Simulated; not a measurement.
**Run report: MoSe2, single-point calculation**

System: MoSe2 (6 atoms in the cell).
Method: DFT, PBE, dispersion d3bj, plane waves, PAW, no spin polarisation.

The structure derives from an entry of the Crystallography Open Database.

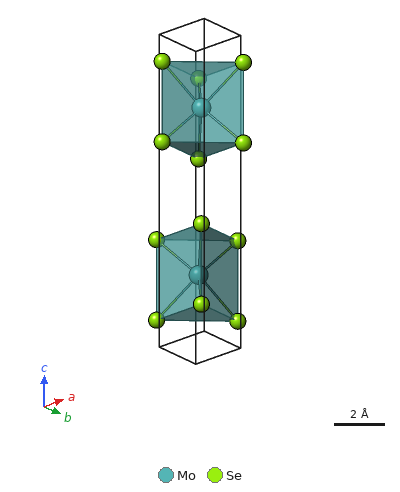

Fig. 1: The input geometry (polyhedral view of the cell of the calculation, seen at an oblique angle; polyhedra are completed across the faces of the cell).

**Key numbers**

```csv
quantity,value
outcome,converged
space group (tolerance 0.01 Å),P6₃/mmc (194)
electrons treated,92
free energy,−31795.1603 eV
Fermi energy,12.702 eV
gap on the k-point mesh,0.88 eV
pressure,−1.14 GPa
largest force (length of the vector),under 0.001 eV/Å
hardware,"2 threads of Arm Neoverse V2, 24 GiB of memory available, shared host"
wall time,5.1 s (CPU time 10 s)
peak memory,0.51 GiB
```

**Notes**

Settings chosen away from the usual ones: scf.mixing.preconditioner set to resta; scf.occupations.width set to 0.1 (from 0.02).

**The input**
```yaml
crystal:
  lattice:
    - [3.2909151951, 0.0, 0.0]
    - [-1.6454575976, 2.8500161607, 0.0]
    - [0.0, 0.0, 12.9966925987]
  atoms:
    - { symbol: Mo, position: [0.3333333333, 0.6666666667, 0.25] }
    - { symbol: Mo, position: [0.6666666667, 0.3333333333, 0.75] }
    - { symbol: Se, position: [0.3333333333, 0.6666666667, 0.6212945653] }
    - { symbol: Se, position: [0.6666666667, 0.3333333333, 0.1212945653] }
    - { symbol: Se, position: [0.3333333333, 0.6666666667, 0.8787054347] }
    - { symbol: Se, position: [0.6666666667, 0.3333333333, 0.3787054347] }
basis:
  ecutwfc: 420
kpoints:
  mp_grid: { grid: [12, 12, 2] }
hamiltonian:
  xc: pbe
  dispersion: d3bj
scf:
  occupations: { method: gaussian, width: 0.1 }
  mixing: { preconditioner: resta }
output:
  forces: true
  eigenvalues: true
  stress: true
```

Run as:
```bash
dft run input.yaml --threads 2 --pin off --max-ram 5120MiB --backend cpu --events-out ev --progress --plain --runs-dir out
```

**Log**
```
Engine: dft, aarch64-unknown-linux-gnu
Pseudopotentials: kind: paw
Pseudopotential: Mo, paw, valence charge 14, recommended cutoff 420 eV (normal), Mo.paw
Pseudopotential: Se, paw, valence charge 16, recommended cutoff 420 eV (normal), Se.paw
Functional definition: PBE
  parameter kappa = 0.804
  parameter beta = 0.06672455060314922
  exchange = pbe_x(kappa = kappa, mu = beta*pi^2/3)
  correlation = pbe_c(beta = beta)
Crystal: 6 atoms, lattice volume = 121.898 Å³
Basis set: ecut = 420 eV, 2419 PW (Γ), exchange–correlation on 48×48×180 points (8 copies of the dense FFT grid, shifted against one another)
Bands: 56, of which v1, the nominal top of the filled ones, is band 46 counted from 1 (45 counted from 0)
Symmetry: 24 space group operations
Space group: P63/mmc (ITA 194), of the structure as read, at distance tolerance 5.0e-5 Å
k-points: 38 of 288
Non-local potential: Mo, projectors of the file, l = 0: 3, l = 1: 2, l = 2: 2, l = 3: 1
Non-local potential: Se, projectors of the file, l = 0: 2, l = 1: 2, l = 2: 3, l = 3: 1
PAW form: soft (Blöchl's): semilocal exchange-correlation on the pseudo side does not see the compensation charge
PAW one-centre angular grid: Mo, 590 points (default); XC on 64 Gauss nodes
PAW one-centre angular grid: Se, 590 points (default); XC on 64 Gauss nodes
Initial density: superposition of atomic densities (neutral atoms: chi_scale 0, normalization atom), corrected by the library's trained network
Initial wavefunctions: pseudopotential atomic-orbital guess
Functional: x = pbe(κ = 0.804, μ = 0.2195149727645171), c = pbe(β = 0.06672455060314922)
SCF iter   1: F=—  HF=-31795.147444 eV  |F-HF|=—  |Δ(HF+E_count)|=         —  Δρ=4.92e-3  dr2=1.23e-2  ethr=1.77e-3  ⟨swp⟩=5.8  Hψ=7353  notcnv=0
preconditioner: resta → Resta (q_TF=auto, 2.603 Å⁻¹)  ε∞=6.5, the Penn estimate 6.5330773510929285  [insulator: Δε(μ)=0.878 eV  Ē_g=8.579 eV  σ=0.100 eV  W_gap=1.00  ℏωp=20.2 eV]
SCF iter   2: F=—  HF=-31795.156335 eV  |F-HF|=—  |Δ(HF+E_count)|=   8.89e-3  Δρ=2.82e-3  dr2=3.23e-3  ethr=1.34e-5  ⟨swp⟩=2.0  Hψ=3145  notcnv=0
SCF iter   3: F=—  HF=-31795.159215 eV  |F-HF|=—  |Δ(HF+E_count)|=   2.88e-3  Δρ=1.47e-3  dr2=9.81e-4  ethr=3.52e-6  ⟨swp⟩=2.2  Hψ=2631  notcnv=0
automatic band count: iteration 3 solves 54 bands in place of 56: the levels show a gap, and the empty bands left out lie too high to hold charge; the band table lists the bands solved (type scf.n_extra_bands for more)
SCF iter   4: F=—  HF=-31795.160355 eV  |F-HF|=—  |Δ(HF+E_count)|=   1.14e-3  Δρ=9.59e-5  dr2=7.30e-6  ethr=1.07e-6  ⟨swp⟩=2.0  Hψ=2720  notcnv=0
SCF iter   5: F=—  HF=-31795.160297 eV  |F-HF|=—  |Δ(HF+E_count)|=   5.75e-5  Δρ=4.21e-5  dr2=2.11e-6  ethr=7.93e-9  ⟨swp⟩=2.0  Hψ=3727  notcnv=0
SCF iter   6: F=—  HF=-31795.160299 eV  |F-HF|=—  |Δ(HF+E_count)|=   1.23e-6  Δρ=1.26e-5  dr2=3.54e-7  ethr=2.29e-9  ⟨swp⟩=2.0  Hψ=3721  notcnv=0
SCF iter   7: F=-31795.160299 eV  HF=-31795.160299 eV  |F-HF|=3.26e-9  |Δ(HF+E_count)|=   1.45e-7  Δρ=4.91e-6  dr2=6.67e-8  ethr=1.09e-10  ⟨swp⟩=4.4  Hψ=6718  notcnv=0
SCF 1 converged in 7 iterations: F = -31795.160299 eV  dr2 = 6.67e-8
  greatest PAW one-centre occupation: 1.000 electrons in one spin orbital (limit 2), on the Se atom at site 5 (counted from 0), in its partial waves of l = 2
```

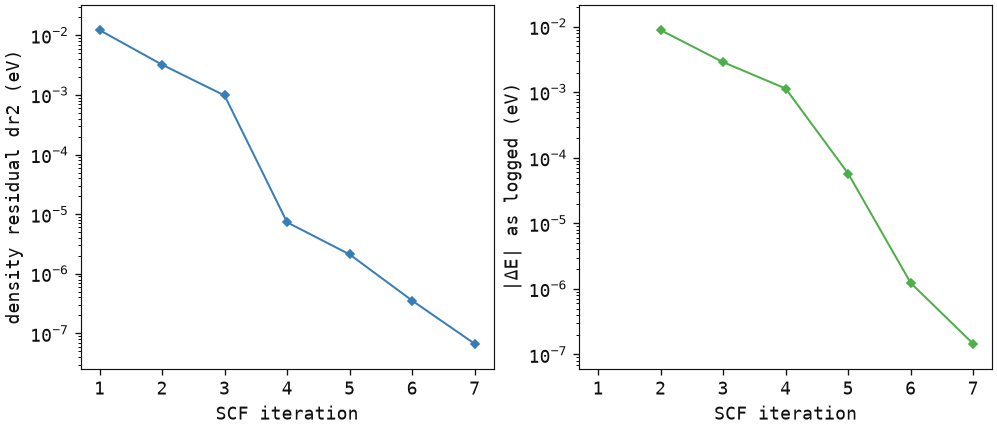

Fig. 2: Convergence of the self-consistent field: density residual dr2 and size of the energy change against the SCF iteration. The residual falls at every step.

```
SCF converged after 7 iterations
Free energy (F): -31795.160299 eV
Harris-Foulkes:  -31795.160299 eV  (|F-HF|=3.26e-9)
Internal energy: -31795.160299 eV  (E = F + TS)
E sigma→0 (E₀):  -31795.160299 eV
Fermi energy:    12.702371 eV
--- Per-component energies (eV) ---
  E_band       = -1638.316456
  E_kinetic    = 1359.254788
  E_local      = -11865.036193  (includes V_loc(G=0)·N_el)
  E_nonlocal   = -2095.759134
  E_hartree    = 5614.996152
  E_xc         = -785.931618
  E_vxc        = -853.685691  (∫ρ·V_xc dr)
  E_paw        = -14048.336433  (= ΣΔE_a)
  E_vpaw       = 586.933483  (= ΣTr[D̂ρ^β])
  E_aug_tail   = -0.002258  (compensation charges beyond the density's cutoff)
  E_ewald      = -9971.553390
  E_disp       = -2.792212  (pairwise vdW)
  E_smearing   = -0.000000  (= −TS)
  E_closure    = -0.000000  (closes the sum)
  Σ components = -31795.160299   (vs F -31795.160299, Δ=0.00e0)
--- Forces (eV/Å), atoms counted from 1 ---
  atom   1  Mo    -0.00000000    -0.00000000     0.00000000
  atom   2  Mo     0.00000000     0.00000000     0.00000000
  atom   3  Se     0.00000000     0.00000000     0.00035491
  atom   4  Se    -0.00000000    -0.00000000     0.00035491
  atom   5  Se     0.00000000     0.00000000    -0.00035491
  atom   6  Se    -0.00000000    -0.00000000    -0.00035491
  max |Σ_I F_I| component: 1.16e-18 eV/Å
--- Stress (GPa, compression-positive) ---
       -1.130423      -0.000000       0.000000
        0.000000      -1.130423       0.000000
        0.000000       0.000000      -1.167583
  P = ⅓ Tr σ = -1.1428 GPa (-11.428 kbar)
--- Band table (eV; the first three rows and the last of 38) ---
  k-point 0: bands = ["-48.8737", "-48.8737", "-35.4613", "-35.4613", "-35.4612", "-35.4612", "-35.4609", "-35.4609", "-35.4609", "-35.4609", "-35.4247", "-35.4247", "-35.4244", "-35.4244", "-35.4238", "-35.4238", "-35.4235", "-35.4235", "-35.4105", "-35.4102", "-35.4084", "-35.4082", "-23.0321", "-23.0321", "-22.8426", "-22.8426", "-22.8426", "-22.8426", "-2.4941", "-2.2102", "-1.5695", "-1.1472", "5.8893", "7.0007", "8.9382", "9.8154", "9.8154", "9.8310", "9.8310", "10.7909", "10.7909", "10.8367", "10.8367", "11.2052", "11.4689", "12.2740", "14.7850", "14.7850", "14.8524", "14.8524", "14.9488", "14.9488", "15.1421", "15.1421"]
  k-point 1: bands = ["-48.8737", "-48.8737", "-35.4613", "-35.4613", "-35.4613", "-35.4613", "-35.4609", "-35.4609", "-35.4609", "-35.4609", "-35.4246", "-35.4246", "-35.4246", "-35.4246", "-35.4236", "-35.4236", "-35.4236", "-35.4236", "-35.4103", "-35.4103", "-35.4083", "-35.4083", "-23.0321", "-23.0321", "-22.8426", "-22.8426", "-22.8426", "-22.8426", "-2.3795", "-2.3795", "-1.3328", "-1.3328", "6.3356", "6.3356", "9.8230", "9.8230", "9.8230", "9.8230", "9.9502", "9.9502", "10.8139", "10.8139", "10.8139", "10.8139", "12.0930", "12.0930", "14.8025", "14.8025", "14.8025", "14.8025", "15.0613", "15.0613", "15.0613", "15.0613"]
  k-point 2: bands = ["-48.8721", "-48.8721", "-35.4612", "-35.4612", "-35.4610", "-35.4610", "-35.4609", "-35.4609", "-35.4606", "-35.4606", "-35.4247", "-35.4247", "-35.4245", "-35.4245", "-35.4239", "-35.4238", "-35.4237", "-35.4235", "-35.4103", "-35.4101", "-35.4083", "-35.4080", "-23.0282", "-23.0282", "-22.8606", "-22.8606", "-22.8467", "-22.8467", "-2.3972", "-2.1155", "-1.5109", "-1.0990", "6.0085", "7.1178", "8.8256", "9.5594", "9.5868", "9.9084", "9.9304", "10.3611", "10.6291", "10.6812", "10.8304", "11.2278", "11.6494", "12.1197", "14.5675", "14.5905", "14.6390", "14.7447", "14.7887", "14.9074", "15.0104", "15.0180"]
  k-point 37: bands = ["-48.8471", "-48.8471", "-35.4592", "-35.4592", "-35.4584", "-35.4584", "-35.4583", "-35.4583", "-35.4581", "-35.4581", "-35.4262", "-35.4262", "-35.4254", "-35.4254", "-35.4248", "-35.4248", "-35.4242", "-35.4242", "-35.4081", "-35.4081", "-35.4058", "-35.4058", "-23.0419", "-23.0419", "-23.0089", "-23.0089", "-22.9661", "-22.9661", "-0.2796", "-0.2796", "-0.2043", "-0.2043", "6.8352", "6.8352", "7.3147", "7.3147", "7.9195", "7.9195", "8.2546", "8.2546", "9.1494", "9.1494", "9.7370", "9.7370", "11.9140", "11.9140", "13.4701", "13.4701", "14.4187", "14.4187", "15.0147", "15.0147", "16.2277", "16.2277"]
```
